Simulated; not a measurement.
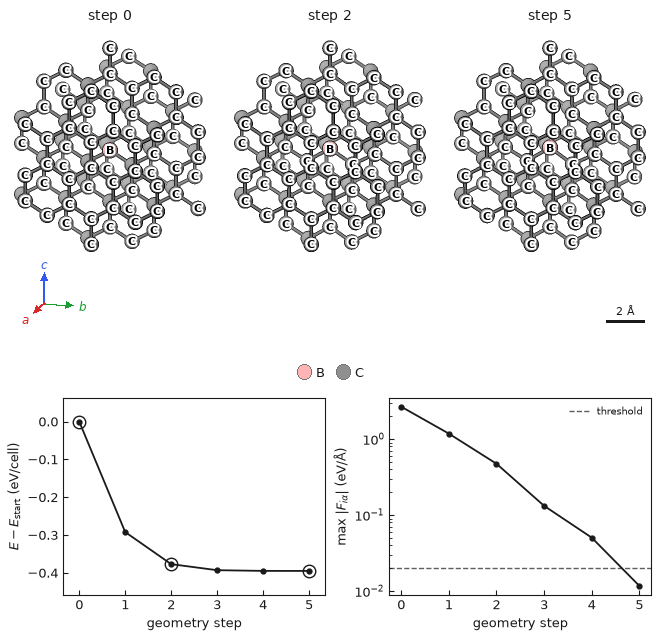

Frames of a relaxation of a defect cell of composition BC₃₀, marked on the history of the run. Style: ball-and-stick. Shown: the atoms within 5.8 Å of the atom that moves most (axes of the conventional cell (2 times the calculation's cell) (origin shifted)), slightly off an axis. Lengths and directions refer to the drawn axes.

Case: B on a C site beside a C vacancy, charge +0, atoms relaxed.

Computed with DFT PBE+D3(BJ), scalar-relativistic, plane waves, PAW.

The input:
```yaml
crystal:
  lattice:
    - [0.0, 0.0, 7.1348525476]
    - [-4.9294762873, 4.2690516923, 3.5674262738]
    - [-4.9294762874, -4.2690516922, 3.5674262738]
  atoms:
    - { symbol: B, position: [0.375, 0.5416666667, 0.7083333333] }
    - { symbol: C, position: [0.875, 0.5416666667, 0.7083333333] }
    - { symbol: C, position: [0.25, 0.9166666667, 0.5833333333] }
    - { symbol: C, position: [0.75, 0.9166666667, 0.5833333333] }
    - { symbol: C, position: [0.125, 0.2916666667, 0.4583333333] }
    - { symbol: C, position: [0.625, 0.2916666667, 0.4583333333] }
    - { symbol: C, position: [0.0, 0.6666666667, 0.3333333333] }
    - { symbol: C, position: [0.5, 0.6666666667, 0.3333333333] }
    - { symbol: C, position: [0.375, 0.0416666667, 0.2083333333] }
    - { symbol: C, position: [0.875, 0.0416666667, 0.2083333333] }
    - { symbol: C, position: [0.25, 0.4166666667, 0.0833333333] }
    - { symbol: C, position: [0.75, 0.4166666667, 0.0833333333] }
    - { symbol: C, position: [0.125, 0.7916666667, 0.9583333333] }
    - { symbol: C, position: [0.625, 0.7916666667, 0.9583333333] }
    - { symbol: C, position: [1.0, 0.1666666667, 0.8333333333] }
    - { symbol: C, position: [0.5, 0.1666666667, 0.8333333333] }
    - { symbol: C, position: [0.5, 0.3333333333, 0.6666666667] }
    - { symbol: C, position: [0.0, 0.3333333333, 0.6666666667] }
    - { symbol: C, position: [0.875, 0.7083333333, 0.5416666667] }
    - { symbol: C, position: [0.25, 0.0833333333, 0.4166666667] }
    - { symbol: C, position: [0.75, 0.0833333333, 0.4166666667] }
    - { symbol: C, position: [0.125, 0.4583333333, 0.2916666667] }
    - { symbol: C, position: [0.625, 0.4583333333, 0.2916666667] }
    - { symbol: C, position: [0.5, 0.8333333333, 0.1666666667] }
    - { symbol: C, position: [0.0, 0.8333333333, 0.1666666667] }
    - { symbol: C, position: [0.375, 0.2083333333, 0.0416666667] }
    - { symbol: C, position: [0.875, 0.2083333333, 0.0416666667] }
    - { symbol: C, position: [0.25, 0.5833333333, 0.9166666667] }
    - { symbol: C, position: [0.75, 0.5833333333, 0.9166666667] }
    - { symbol: C, position: [0.125, 0.9583333333, 0.7916666667] }
    - { symbol: C, position: [0.625, 0.9583333333, 0.7916666667] }
basis:
  ecutwfc: 420
  xc_grid: 2
kpoints:
  mp_grid: { grid: [4, 4, 4], shift: [0.0, 0.0, 0.0] }
hamiltonian:
  xc: pbe
  dispersion: d3bj
scf:
  occupations: { method: gaussian, width: 0.1 }
output:
  forces: true
  stress: false
  eigenvalues: true
  write_density: true
  write_potential: true
  elf: true
  volumetric_format: npy
relax:
  adjacent_minimum: "off"
  f_tol: 0.02
  max_steps: 60
```

Launched with:
```bash
dft run input.yaml --threads 4 --pin off --max-ram 10240MiB --backend cpu --events-out ev --progress --plain --runs-dir out
```

### What happens along the run?

B1 moves most: 0.16 Å along +c. By element the largest moves are B 0.16 Å, C 0.05 Å. The lattice vectors keep their values. Among the contacts that change: B1–C17 1.423 → 1.510 Å, C14–C24 1.423 → 1.447 Å, C13–C25 1.423 → 1.399 Å, C14–C31 1.423 → 1.435 Å. Bond angles that change, for instance: C17–B1–C28 120.0° → 113.2°, C20–C9–C24 120.0° → 115.7°, C8–C24–C9 120.0° → 123.9°. The energy falls by 0.395 eV per cell of the calculation in 5 geometry steps. Largest force component: 2.7 eV/Å at the start, 0.012 eV/Å at the end. From step 0 to 2: B1 moves most (0.10 Å), energy −0.377 eV per cell of the calculation. From step 2 to 5: B1 moves most (0.06 Å), energy −18.0 meV per cell of the calculation.

Limits of the set-up: the periodic images lie only 7.1 Å apart, so the values are limited by the cell's size.

A run of the PBE+D3(BJ) relaxation behind this (31 atoms in its input) took 2.1 min of wall time on 4 threads of Arm Neoverse V1, with a peak memory of 1.1 GiB. The host was shared, and the program was a development build.
